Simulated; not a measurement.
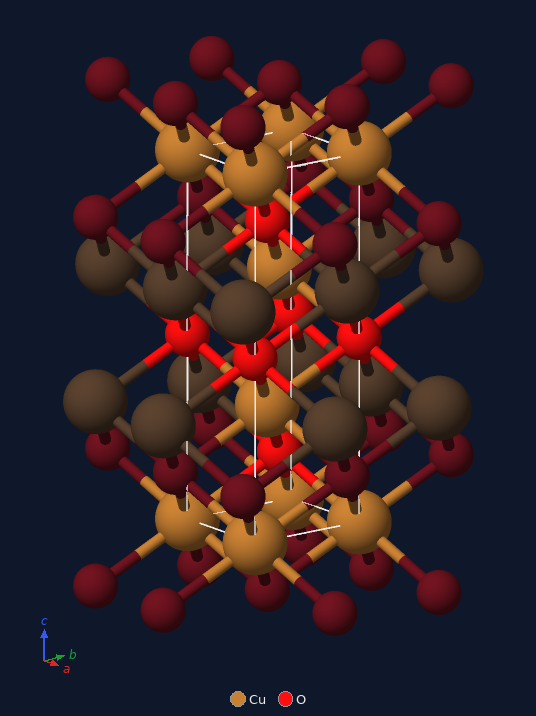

Ball-and-stick drawing of the structure, looking slightly off an axis. The lines enclose the conventional unit cell; boundary atoms appear with their images. The bonded neighbours beyond the faces are included, in fainter colours. Cell: a = 3.002 Å, b = 3.002 Å, c = 6.474 Å, α = 90.00°, β = 90.00°, γ = 120.00°.

Summary of the structure:

- The formula is CuO.
- Its lattice is rhombohedral (trigonal R), its space group R-3m (No. 166).
- One cell contains 3 Cu, 3 O, 6 atoms in all.
- The Cu atoms are each bonded to six O in a distorted octahedral arrangement at about 2.0 Å. About every O there are six Cu in a distorted octahedral arrangement at about 2.0 Å. Some metal-metal contacts may not be counted.
- The bonds build a three-dimensional framework.

It goes back to a structure listed in the Materials Project. The cell was then strained or its atoms displaced on purpose. It went into a calculation with the program.

At this level of theory the cell isn't at rest (compressed, at 29 GPa), so its distances can differ from those at equilibrium, the more so the softer the solid.

The PBE single point behind this (2 atoms in its input) needed 13 s (wall time) on one thread (processor not recorded). Command: `dft run input.yaml --threads 1 --pin off --max-ram 2560MiB --backend cpu --events-out ev --progress --plain --runs-dir out`. The program was a development build.
